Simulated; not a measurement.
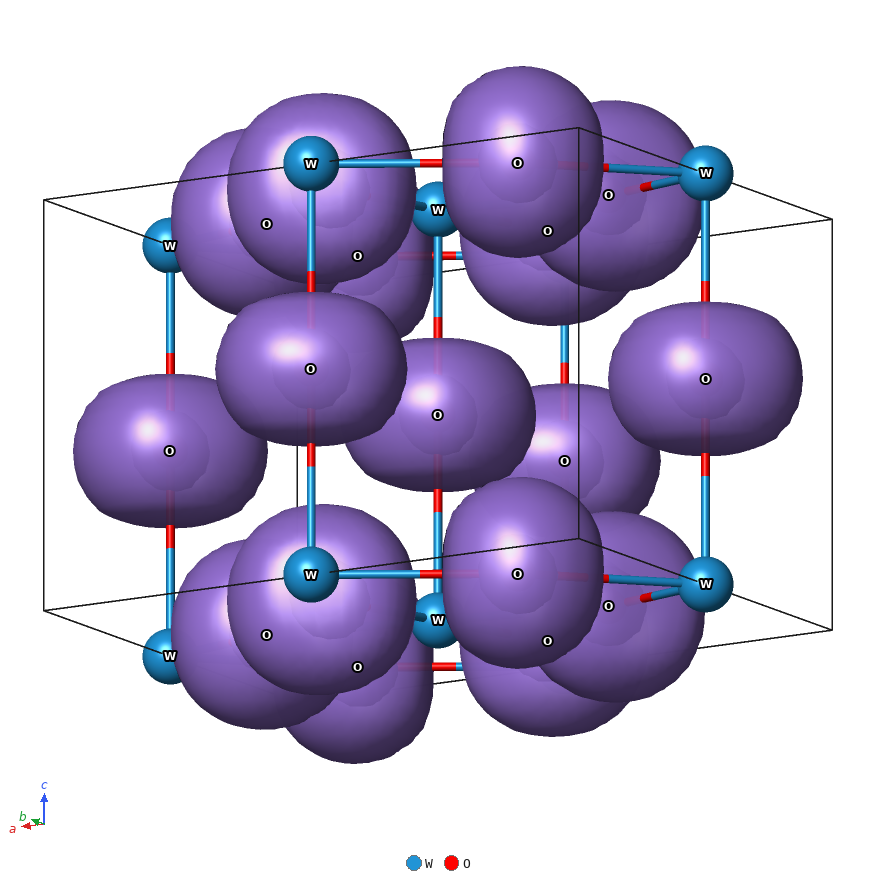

Figure. WO$_{3}$. Isosurface of the ELF at 0.7 (purple), seen at an oblique angle. Core shells and regions of very low density are left out. Sticks mark near contacts.

Space group P6/mmm.

Level of theory: Kohn-Sham DFT of a periodic cell, RPBE, built-in PAW.

Core electrons are frozen (PAW), and the valence fields are smoothed inside the atomic spheres.

```yaml
crystal:
  lattice:
    - [7.47713, 0.00000, 0.00000]
    - [-3.73857, 6.47539, 0.00000]
    - [0.00000, 0.00000, 3.84428]
  atoms:
    - { symbol: W, position: [0.00000, 0.50000, 0.00000] }
    - { symbol: W, position: [0.50000, 0.50000, 0.00000] }
    - { symbol: W, position: [0.50000, 0.00000, 0.00000] }
    - { symbol: O, position: [0.42894, 0.21447, 0.00000] }
    - { symbol: O, position: [0.21447, 0.78553, 0.00000] }
    - { symbol: O, position: [0.78553, 0.57106, 0.00000] }
    - { symbol: O, position: [0.57106, 0.78553, 0.00000] }
    - { symbol: O, position: [0.78553, 0.21447, 0.00000] }
    - { symbol: O, position: [0.21447, 0.42894, 0.00000] }
    - { symbol: O, position: [0.00000, 0.50000, 0.50000] }
    - { symbol: O, position: [0.50000, 0.50000, 0.50000] }
    - { symbol: O, position: [0.50000, 0.00000, 0.50000] }
```

Q: What do the ELF domains correspond to?

A: The ELF exceeds this value in nine regions wrapped around O (the valence shell of each), counted in one cell of 12 atoms. Regions shared between cells count once. Profiles from the grid: W–O (1.92 Å): the ELF peaks at about 0.80 in the valence shell of O, 0.6 Å from its nucleus, and drops to about 0.25 between the two atoms.

Q: Does the calculation give a band gap?

A: It is gapped, with a Kohn–Sham gap of 0.72 eV on the k-point mesh (the band edges may lie off the mesh, which would make the gap smaller).

Time and hardware: a run of the RPBE cell relaxation behind this (12 atoms in its input) took 26 s on 4 threads of Arm Neoverse V2, with a peak memory of 0.63 GiB. The command was `dft run input.yaml --threads 4 --pin off --max-ram 11264MiB --backend cpu --events-out ev --progress --plain --runs-dir out`. The host was shared with other jobs. The program was a development build.
